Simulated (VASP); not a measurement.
SrFeO3: efg calculation (part 1 of 2)

System: SrFeO3 (5 atoms in the cell).
Method: Kohn-Sham DFT of a periodic cell, PBEsol, DFT+U, VASP PAW PBE potentials, recommended, spin-polarised (VASP 6.6.1).

The structure derives from a Materials Project entry.

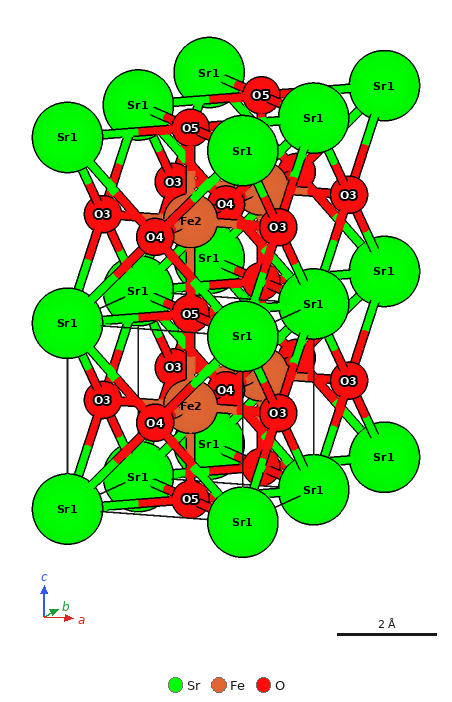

Figure 1. The structure (ball-and-stick view of the cell of the calculation, repeated 1 × 2 × 2, seen slightly off an axis; atoms are numbered from 1 in the order of the input).

## Summary

| quantity | value |
| --- | --- |
| outcome | converged |
| space group (tolerance 0.01 Å) | Pm-3m (221) |
| electrons treated | 36 |
| free energy | −35.2763 eV |
| Fermi energy of the self-consistent step | 3.696 eV |
| gap on the k-point mesh | none (metallic) |
| net moment of the cell | 3.85 μB |
| pressure | −1.83 GPa |
| largest force (length of the vector) | under 0.001 eV/Å |
| hardware | 1 thread of Intel Xeon (Granite Rapids), 64 GiB of memory available, shared host |
| wall time | 46 s |
| peak memory | 0.23 GiB |

## INCAR
```
SYSTEM = SrFeO3
ALGO = Normal
EDIFF = 1E-7
ENCUT = 520
GGA = PS
ISIF = 2
ISMEAR = -1
ISPIN = 2
LASPH = .TRUE.
LCHARG = .FALSE.
LDAU = .TRUE.
LDAUJ = 0 0 0
LDAUL = -1 2 -1
LDAUPRINT = 1
LDAUTYPE = 2
LDAUU = 0 2 0
LEFG = .TRUE.
LMAXMIX = 4
LORBIT = 11
LREAL = .FALSE.
LWAVE = .FALSE.
MAGMOM = 0 4 0 0 0
NELM = 120
PREC = Accurate
SIGMA = 0.05
```

## KPOINTS
```
k-points
0
G
  9 9 9
  0 0 0
```

## POSCAR
```
SrFeO3
1.0
    3.8288137933      0.0000000000      0.0000000000
    0.0000000000      3.8288137933      0.0000000000
    0.0000000000      0.0000000000      3.8288137933
Sr Fe O
1 1 3
Direct
    0.0000000000      0.0000000000      0.0000000000
    0.5000000000      0.5000000000      0.5000000000
    0.0000000000      0.5000000000      0.5000000000
    0.5000000000      0.0000000000      0.5000000000
    0.5000000000      0.5000000000      0.0000000000
```

Command:
```bash
cat potpaw_PBE.64/Sr_sv/POTCAR potpaw_PBE.64/Fe/POTCAR potpaw_PBE.64/O/POTCAR > POTCAR
mpirun -np 1 vasp_std > vasp.out
```

## OSZICAR
```
N       E                     dE             d eps       ncg     rms          rms(c)
DAV:   1     0.320212576227E+03    0.32021E+03   -0.18669E+04  3360   0.164E+03
DAV:   2    -0.159928945782E+02   -0.33621E+03   -0.31553E+03  3896   0.389E+02
DAV:   3    -0.455610919285E+02   -0.29568E+02   -0.29153E+02  4144   0.129E+02
DAV:   4    -0.465572209187E+02   -0.99613E+00   -0.99449E+00  5544   0.219E+01
DAV:   5    -0.465735118017E+02   -0.16291E-01   -0.16286E-01  3960   0.220E+00    0.345E+01
DAV:   6    -0.432388558362E+02    0.33347E+01   -0.66418E+01  4424   0.112E+02    0.586E+01
DAV:   7    -0.362895488976E+02    0.69493E+01   -0.41002E+01  3560   0.130E+02    0.187E+01
DAV:   8    -0.353754532200E+02    0.91410E+00   -0.48992E+00  4904   0.330E+01    0.934E+00
DAV:   9    -0.352770951581E+02    0.98358E-01   -0.76617E-01  5296   0.197E+01    0.310E+00
DAV:  10    -0.352812409527E+02   -0.41458E-02   -0.14975E-01  4016   0.325E+00    0.145E+00
DAV:  11    -0.352753482934E+02    0.58927E-02   -0.14870E-02  4744   0.269E+00    0.514E-01
DAV:  12    -0.352759219727E+02   -0.57368E-03   -0.22800E-03  3984   0.311E-01    0.233E-01
DAV:  13    -0.352761496466E+02   -0.22767E-03   -0.48482E-04  4312   0.250E-01    0.104E-01
DAV:  14    -0.352762440286E+02   -0.94382E-04   -0.14883E-04  4200   0.213E-01    0.480E-02
DAV:  15    -0.352762573670E+02   -0.13338E-04   -0.29964E-05  4768   0.109E-01    0.248E-02
DAV:  16    -0.352762584633E+02   -0.10963E-05   -0.11084E-05  4920   0.749E-02    0.189E-02
DAV:  17    -0.352762581923E+02    0.27102E-06   -0.19264E-06  5000   0.145E-02    0.128E-02
DAV:  18    -0.352762577515E+02    0.44080E-06   -0.29254E-07  3464   0.146E-02    0.575E-03
DAV:  19    -0.352762576742E+02    0.77304E-07   -0.25451E-07  3312   0.107E-02
   1 F= -.35276258E+02 E0= -.35271054E+02  d E =-.104073E-01  mag=     3.8474
```

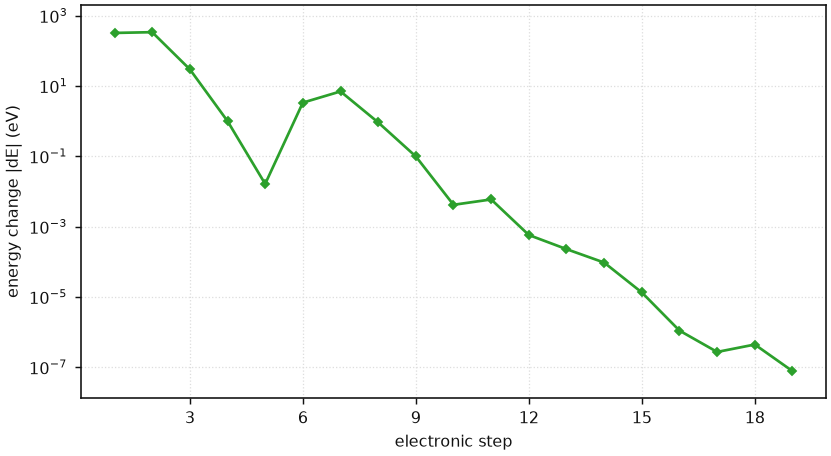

Figure 2. Convergence of the self-consistent field: energy change |dE| against the electronic step. It takes 19 electronic steps. The density is held fixed in the first few steps, and dE rises again when its update begins.

## Parts of OUTCAR
```
SYSTEM = SrFeO3
   EDIFF = 1E-7
   ENCUT = 520
   GGA = PS
   ISIF = 2
   ISMEAR = -1
   ISPIN = 2
   LASPH = .TRUE.
   LORBIT = 11
   LREAL = .FALSE.
   NELM = 120
   PREC = Accurate

 ion  position               nearest neighbor table
   1  0.000  0.000  0.000-   3 2.71   4 2.71   5 2.71   3 2.71   4 2.71   3 2.71   5 2.71   3 2.71
                             4 2.71   5 2.71   4 2.71   5 2.71   2 3.32   2 3.32   2 3.32   2 3.32
   2  0.500  0.500  0.500-   3 1.91   4 1.91   5 1.91   5 1.91   4 1.91   3 1.91   1 3.32   1 3.32
                             1 3.32   1 3.32   1 3.32   1 3.32   1 3.32   1 3.32
   3  0.000  0.500  0.500-   2 1.91   2 1.91   1 2.71   1 2.71   1 2.71   1 2.71
   4  0.500  0.000  0.500-   2 1.91   2 1.91   1 2.71   1 2.71   1 2.71   1 2.71
   5  0.500  0.500  0.000-   2 1.91   2 1.91   1 2.71   1 2.71   1 2.71   1 2.71

  LATTYP: Found a simple cubic cell.
 ALAT       =     3.8288137933

  Lattice vectors:

 A1 = (   3.8288137933,   0.0000000000,   0.0000000000)
 A2 = (   0.0000000000,   3.8288137933,   0.0000000000)
 A3 = (   0.0000000000,   0.0000000000,   3.8288137933)

Analysis of symmetry for initial positions (statically):
=====================================================================
 Subroutine PRICEL returns:
 Original cell was already a primitive cell.

 Routine SETGRP: Setting up the symmetry group for a
 simple cubic supercell.

 Subroutine GETGRP returns: Found 48 space group operations
 (whereof 48 operations were pure point group operations)
 out of a pool of 48 trial point group operations.

The static configuration has the point symmetry O_h .

Analysis of symmetry for dynamics (positions and initial velocities):
=====================================================================
 Subroutine PRICEL returns:
 Original cell was already a primitive cell.

 Routine SETGRP: Setting up the symmetry group for a
 simple cubic supercell.

 Subroutine GETGRP returns: Found 48 space group operations
 (whereof 48 operations were pure point group operations)
 out of a pool of 48 trial point group operations.

The dynamic configuration has the point symmetry O_h .

Analysis of structural, dynamic, and magnetic symmetry:
=====================================================================
 Subroutine PRICEL returns:
 Original cell was already a primitive cell.

 Routine SETGRP: Setting up the symmetry group for a
 simple cubic supercell.

 Subroutine GETGRP returns: Found 48 space group operations
 (whereof 48 operations were pure point group operations)
 out of a pool of 48 trial point group operations.

The overall configuration has the point symmetry O_h .

 Subroutine INISYM returns: Found 48 space group operations
 (whereof 48 operations are pure point group operations),
 and found     1 'primitive' translations

----------------------------------------------------------------------------------------

                                     Primitive cell

  volume of cell :      56.1297

  direct lattice vectors                    reciprocal lattice vectors
     3.828813793  0.000000000  0.000000000     0.261177496  0.000000000  0.000000000
     0.000000000  3.828813793  0.000000000     0.000000000  0.261177496  0.000000000
     0.000000000  0.000000000  3.828813793     0.000000000  0.000000000  0.261177496

  length of vectors
     3.828813793  3.828813793  3.828813793     0.261177496  0.261177496  0.261177496

  position of ions in fractional coordinates (direct lattice)
     0.000000000  0.000000000  0.000000000
     0.500000000  0.500000000  0.500000000
     0.000000000  0.500000000  0.500000000
     0.500000000  0.000000000  0.500000000
     0.500000000  0.500000000  0.000000000

  ion indices of the primitive-cell ions
   primitive index   ion index
                 1           1
                 2           2
                 3           3
                 4           4
                 5           5

----------------------------------------------------------------------------------------

 KPOINTS: k-points

Automatic generation of k-mesh.
 Grid dimensions read from file:
 generate k-points for:    9    9    9

 Generating k-lattice:

  Cartesian coordinates                     Fractional coordinates (reciprocal lattice)
     0.029019722  0.000000000  0.000000000     0.111111111  0.000000000  0.000000000
     0.000000000  0.029019722  0.000000000     0.000000000  0.111111111  0.000000000
     0.000000000  0.000000000  0.029019722     0.000000000  0.000000000  0.111111111

  Length of vectors
     0.029019722  0.029019722  0.029019722

  Shift w.r.t. Gamma in fractional coordinates (k-lattice)
     0.000000000  0.000000000  0.000000000

 Subroutine IBZKPT returns following result:
 ===========================================

 Found     35 irreducible k-points:

 Following reciprocal coordinates:
            Coordinates               Weight
  0.000000  0.000000  0.000000      1.000000
  0.111111  0.000000  0.000000      6.000000
  0.222222  0.000000  0.000000      6.000000
  0.333333  0.000000  0.000000      6.000000
  0.444444  0.000000  0.000000      6.000000
  0.111111  0.111111  0.000000     12.000000
  0.222222  0.111111  0.000000     24.000000
  0.333333  0.111111  0.000000     24.000000
  0.444444  0.111111  0.000000     24.000000
  0.222222  0.222222  0.000000     12.000000
  0.333333  0.222222  0.000000     24.000000
  0.444444  0.222222  0.000000     24.000000
  0.333333  0.333333  0.000000     12.000000
  0.444444  0.333333  0.000000     24.000000
  0.444444  0.444444  0.000000     12.000000
  0.111111  0.111111  0.111111      8.000000
  0.222222  0.111111  0.111111     24.000000
  0.333333  0.111111  0.111111     24.000000
  0.444444  0.111111  0.111111     24.000000
  0.222222  0.222222  0.111111     24.000000
  0.333333  0.222222  0.111111     48.000000
  0.444444  0.222222  0.111111     48.000000
  0.333333  0.333333  0.111111     24.000000
  0.444444  0.333333  0.111111     48.000000
 [... further k-points ...]
   k-points           NKPTS =     35   k-points in BZ     NKDIM =     35   number of bands    NBANDS=     24
   number of dos      NEDOS =    301   number of ions     NIONS =      5
   total plane-waves  NPLWV =  21952
   dimension x,y,z NGX =    28 NGY =   28 NGZ =   28
   dimension x,y,z NGXF=    56 NGYF=   56 NGZF=   56
   ions per type =               1   1   3
   NGX,Y,Z   is equivalent  to a cutoff of  12.16, 12.16, 12.16 a.u.
   NGXF,Y,Z  is equivalent  to a cutoff of  24.32, 24.32, 24.32 a.u.
 SYSTEM =  SrFeO3
   PREC   = accura    normal or accurate (medium, high low for compatibility)
   ISTART =      0    job   : 0-new  1-cont  2-samecut
   ICHARG =      2    charge: 1-file 2-atom 10-const
   ISPIN  =      2    spin polarized calculation?
   LNONCOLLINEAR =      F non collinear calculations
   LSORBIT =      F    spin-orbit coupling
   LASPH  =      T    aspherical Exc in radial PAW
   ENCUT  =  520.0 eV  38.22 Ry    6.18 a.u.   7.12  7.12  7.12*2*pi/ulx,y,z
   NELM   =    120;   NELMIN=  2; NELMDL= -5     # of ELM steps
   EDIFF  = 0.1E-06   stopping-criterion for ELM
   LREAL  =      F    real-space projection
   EDIFFG = 0.1E-05   stopping-criterion for IOM
   NSW    =      0    number of steps for IOM
   IBRION =     -1    ionic relax: 0-MD 1-quasi-New 2-CG
   NFREE  =      0    steps in history (QN), initial steepest desc. (CG)
   ISIF   =      2    stress and relaxation
   ISYM   =      2    0-nonsym 1-usesym 2-fastsym
   POTIM  = 0.5000    time-step for ionic-motion
   TEBEG  =    0.0;   TEEND  =   0.0 temperature during run
   PSTRESS=    0.0 pullay stress
   NELECT =      36.0000    total number of electrons
   NUPDOWN=      -1.0000    fix difference up-down
   EMIN   =  10.00;   EMAX   =-10.00  energy-range for DOS
   EFERMI =   0.00;   METHOD = LEGACY
   ISMEAR =    -1;   SIGMA  =   0.05  broadening in eV -4-tet -1-fermi 0-gaus
   EFERMI_NEDOS =   21; number of points for ismear=-14 and -15
   IALGO  =     38    algorithm
   IMIX   =      4    mixing-type and parameters
     AMIX     =   0.40;   BMIX     =  1.00
     AMIX_MAG =   1.60;   BMIX_MAG =  1.00
  volume/ion in A,a.u.               =      11.23        75.76
  Fermi-wavevector in a.u.,A,eV,Ry     =   1.411816  2.667945 27.119463  1.993224
  Thomas-Fermi vector in A             =   2.533629
   LORBIT       =     11    0 simple, 1 ext, 2 COOP (PROOUT), +10 PAW based schemes
 LDA+U is selected, type is set to LDAUTYPE =  2
   angular momentum for each species LDAUL =    -1    2   -1
   U (eV)           for each species LDAUU =   0.0  2.0  0.0
   J (eV)           for each species LDAUJ =   0.0  0.0  0.0
   GGA     = PS    functional components
   LHFCALC =     F    Hartree Fock is set to
   AEXX    =    0.0000 exact exchange contribution
   IVDW    =     0    specifies the selected vdW correction
   LEPSILON=     F    determine dielectric tensor
   LRPA    =     F    only Hartree local field effects (RPA)
 spin polarized calculation
  energy-cutoff  :      520.00
  volume of cell :       56.13
 maximum number of plane-waves:      1525
   NGX = 15   NGY = 15   NGZ = 15

atom =   2  type =  2  l = 2

 onsite density matrix

spin component  1

  0.9822  0.0000 -0.0000  0.0000  0.0000
  0.0000  0.9822  0.0000  0.0000 -0.0000
 -0.0000  0.0000  0.8479  0.0000  0.0000
  0.0000  0.0000  0.0000  0.9822  0.0000
  0.0000 -0.0000  0.0000  0.0000  0.8479

spin component  2

  0.2232 -0.0000  0.0000 -0.0000 -0.0000
 -0.0000  0.2232 -0.0000 -0.0000  0.0000
  0.0000 -0.0000  0.3533 -0.0000 -0.0000
 -0.0000 -0.0000 -0.0000  0.2232 -0.0000
 -0.0000  0.0000 -0.0000 -0.0000  0.3533

 occupancies and eigenvectors

  o =  0.2232  v =  0.0000  0.0000  0.0000  0.0000  0.0000  0.0000 -0.2645 -0.0000 -0.9644  0.0000      0.0000  0.0000  0.0000  0.0000  0.0000  0.0000  0.0000  0.0000  0.0000  0.0000
  o =  0.2232  v =  0.0000  0.0000  0.0000  0.0000  0.0000  0.0000 -0.9644 -0.0000  0.2645  0.0000      0.0000  0.0000  0.0000  0.0000  0.0000  0.0000  0.0000  0.0000  0.0000  0.0000
  o =  0.2232  v =  0.0000  0.0000  0.0000  0.0000  0.0000  1.0000  0.0000  0.0000  0.0000  0.0000      0.0000  0.0000  0.0000  0.0000  0.0000  0.0000  0.0000  0.0000  0.0000  0.0000
  o =  0.3533  v =  0.0000  0.0000  0.0000  0.0000  0.0000  0.0000  0.0000 -0.9989  0.0000 -0.0479      0.0000  0.0000  0.0000  0.0000  0.0000  0.0000  0.0000  0.0000  0.0000  0.0000
  o =  0.3533  v =  0.0000  0.0000  0.0000  0.0000  0.0000  0.0000 -0.0000  0.0479 -0.0000 -0.9989      0.0000  0.0000  0.0000  0.0000  0.0000  0.0000  0.0000  0.0000  0.0000  0.0000
  o =  0.8479  v =  0.0000  0.0000  0.9992  0.0000 -0.0407  0.0000  0.0000  0.0000  0.0000  0.0000      0.0000  0.0000  0.0000  0.0000  0.0000  0.0000  0.0000  0.0000  0.0000  0.0000
  o =  0.8479  v =  0.0000 -0.0000 -0.0407  0.0000 -0.9992  0.0000  0.0000  0.0000  0.0000  0.0000      0.0000  0.0000  0.0000  0.0000  0.0000  0.0000  0.0000  0.0000  0.0000  0.0000
  o =  0.9822  v =  1.0000  0.0000  0.0000  0.0000  0.0000  0.0000  0.0000  0.0000  0.0000  0.0000      0.0000  0.0000  0.0000  0.0000  0.0000  0.0000  0.0000  0.0000  0.0000  0.0000
  o =  0.9822  v =  0.0000  0.1316 -0.0000  0.9913  0.0000  0.0000  0.0000  0.0000  0.0000  0.0000      0.0000  0.0000  0.0000  0.0000  0.0000  0.0000  0.0000  0.0000  0.0000  0.0000
  o =  0.9822  v =  0.0000 -0.9913  0.0000  0.1316  0.0000  0.0000  0.0000  0.0000  0.0000  0.0000      0.0000  0.0000  0.0000  0.0000  0.0000  0.0000  0.0000  0.0000  0.0000  0.0000

 number of electron      35.9999969 magnetization       3.8472947

 Free energy of the ion-electron system (eV)
  ---------------------------------------------------
  ext. energy  EPLUGINS =         0.00000000
  ---------------------------------------------------
  free energy    TOTEN  =       -35.27625767 eV

  energy without entropy =      -35.26585040  energy(sigma->0) =      -35.27105404

 E-fermi :   3.6964     XC(G=0): -11.7372     alpha+bet :-12.7753
```
